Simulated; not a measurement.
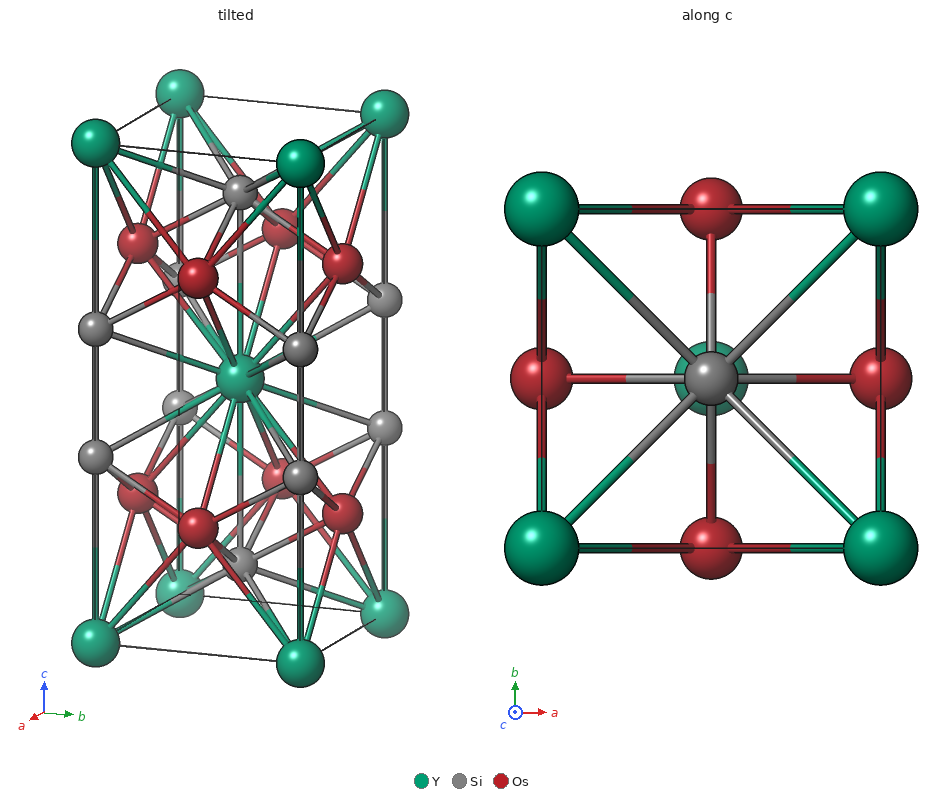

We look at a ball-and-stick model of the crystal slightly off an axis and along the c axis. The wireframe shows the conventional unit cell.

YSi2Os2, ThCr₂Si₂ type, space group I4/mmm (No. 139), a = 4.171 Å, b = 4.171 Å, c = 9.701 Å, α = 90.00°, β = 90.00°, γ = 90.00°. The structure was taken from a structure as deposited in the Crystallography Open Database. Earlier steps of the study may have refined or changed the cell and positions. A calculation with the program used it as input.

This one geometry was computed with an electronic-structure code (DFT, plane waves, PAW) at four levels of theory: LDA, PBE, r2SCAN and PBE with spin-orbit coupling.

Q: Which level gives the highest pressure at this volume, and what does that say about its equilibrium volume?

A: Highest: PBE (0.0 GPa) and PBE with spin-orbit coupling (0.0 GPa), which points to the largest equilibrium volume. Lowest, with the smallest volume: LDA (-8.7 GPa). Levels within 0.5 GPa of each other can't be told apart.

Q: How does the band gap change with the level of theory?

A: All levels give a metal.

Q: Collect the results in a table.

A:
| level | cutoff (eV) | k-mesh of the run's cell | gap (eV) | pressure (GPa) |
| --- | --- | --- | --- | --- |
| LDA | 420 | 12×12×12 | metal | -8.7 |
| PBE | 420 | 12×12×12 | metal | 0.0 |
| r2SCAN | 500 | 12×12×12 | metal | -2.8 |
| PBE with spin-orbit coupling | 420 | 12×12×12 | metal | 0.0 |

Gaps are taken on the k-mesh or band path of each run.

Wall-clock times with 5 atoms in the input: LDA single point, 2.3 min; PBE single point, 2.6 min; r2SCAN single point, 4 min; PBE single point with spin-orbit coupling, 5.1 min. They ran on one thread of Arm Neoverse V1. The times give a sense of scale, and aren't a controlled comparison. The hosts were shared, so the times are rough. The program was a development build.
